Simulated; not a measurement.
Input of the run:

```yaml
crystal:
  lattice:
    - [1.6600684646, 0.9584409749, 6.859786385]
    - [-1.6600684646, 0.9584409749, 6.859786385]
    - [0.0, -1.9168819498, 6.859786385]
  atoms:
    - { symbol: Mo, position: [0.66675996, 0.66675996, 0.66675996] }
    - { symbol: Se, position: [0.25306245, 0.25306245, 0.25306245] }
    - { symbol: Se, position: [0.41384459, 0.41384459, 0.41384459] }
kpoints:
  mp_grid: { grid: [9, 9, 9] }
  band_path:
    path:
      - [0.0, 0.0, 0.0]
      - [0.5, 0.0, 0.0]
      - [0.5, 0.1796808914, -0.1796808914]
    npoints: 8
scf:
  occupations: { method: fermi_dirac, width: 0.05 }
hamiltonian:
  xc: pbesol
  pseudopotentials: { kind: all_electron, lapw: { basis_error: 0.002 } }
output:
  forces: true
  stress: true
  eigenvalues: true
```

System: MoSe2, space group R3m, 3 atoms in the primitive cell.

Level of theory: PBEsol, all-electron LAPW, no spin polarisation, no spin-orbit coupling, 9×9×9 k mesh, Fermi-Dirac smearing of 0.05 eV.

Predict the main features of the band structure. The path is Γ–L–B1.

The material is gapped. The gap along this path is 1.45 eV and direct: both edges lie between L and B1. Points of the k mesh off the path narrow it to 1.17 eV. At B1 the lowest conduction band lies only 0.02 eV higher. The top valence band spans 1.0 eV and the lowest conduction band 1.4 eV. The direct gaps are 2.53 eV at L, 3.38 eV at Γ and 1.47 eV at B1.

Spin-orbit coupling is left out, which matters for Mo and Se. LDA, GGA and most meta-GGA functionals understate gaps. In reduced coordinates of the cell that was run, L is (0.5, 0, 0) and B1 is (0.5, 0.18, −0.18).

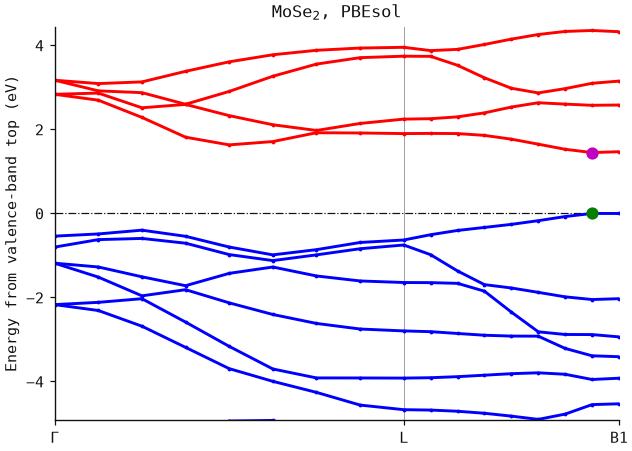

Band structure. Energies are counted from the top of the valence band.

Time and hardware: the PBEsol band structure behind this (3 atoms in its input) needed 51 s of wall time on 2 threads of Intel Xeon 6975P-C (Granite Rapids), with a peak memory of 0.61 GiB. Launch command: `dft run input.yaml --threads 2 --pin off --max-ram 6144MiB --backend cpu --events-out ev --progress --plain --runs-dir out`. The host was shared, so the time is rough. The program was a development build.
